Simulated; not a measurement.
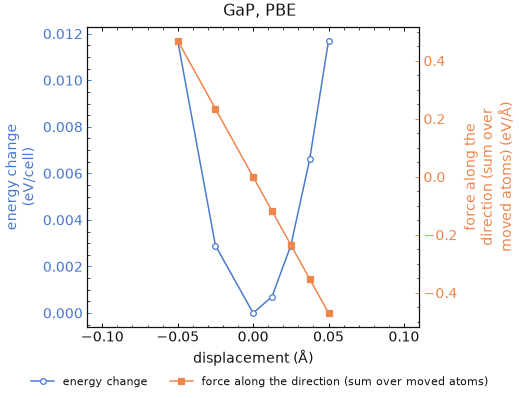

Plotted: energy change and force along the direction (sum over moved atoms) against displacement for GaP, space group F-43m (No. 216).

Structure:
```
CELL_PARAMETERS angstrom
0.00000 2.75254 2.75254
2.75254 0.00000 2.75254
2.75254 2.75254 0.00000
ATOMIC_POSITIONS crystal
Ga 0.00000 0.00000 0.00000
P 0.75000 0.75000 0.75000
```

Calculation: all atoms of one element of a crystal moved along a line, all else fixed, by plane-wave density functional theory with PAW datasets, free energies less that of the undisturbed cell; scalar-relativistic. Level: PBE, no spin polarisation.

| setting | value |
| --- | --- |
| wave cutoff | 420 eV |
| k mesh | 8×8×8 |
| occupations | Gaussian |
| smearing width | 0.05 eV |
| k shift | (0, 0, 0) (mesh steps) |
| start | relaxed |
| moved element | Ga |
| direction | (0.7071, −0.7071, 0) (Cartesian unit vector) |

The points at displacement −0.075, −0.025, 0.05 and 0.1 follow from computed ones by symmetry.

The points at displacement −0.1000 Å, −0.0750 Å, 0.0625 Å, 0.0750 Å, 0.0875 Å and 0.1000 Å are left out of the plot. What values does the calculation give there?

| displacement (Å) | energy change (eV/cell) | force along the direction (sum over moved atoms) (eV/Å) |
| --- | --- | --- |
| −0.1000 | 0.0470 | 0.94 |
| −0.0750 | 0.0264 | 0.71 |
| 0.0625 | 0.0183 | −0.59 |
| 0.0750 | 0.0264 | −0.71 |
| 0.0875 | 0.0360 | −0.82 |
| 0.1000 | 0.0470 | −0.94 |

Time and hardware: 9 of the runs behind this (PBE single point; inputs of 2 atoms) took 2.5 to 15 s of wall time each (median 11 s), on one thread of Intel Xeon Platinum 8259CL (Skylake/Cascade Lake). Launch command: `dft run input.yaml --threads 1 --pin off --max-ram 2560MiB --backend cpu --events-out ev --progress --plain --runs-dir out`. The hosts were shared with other jobs. The program was a development build.
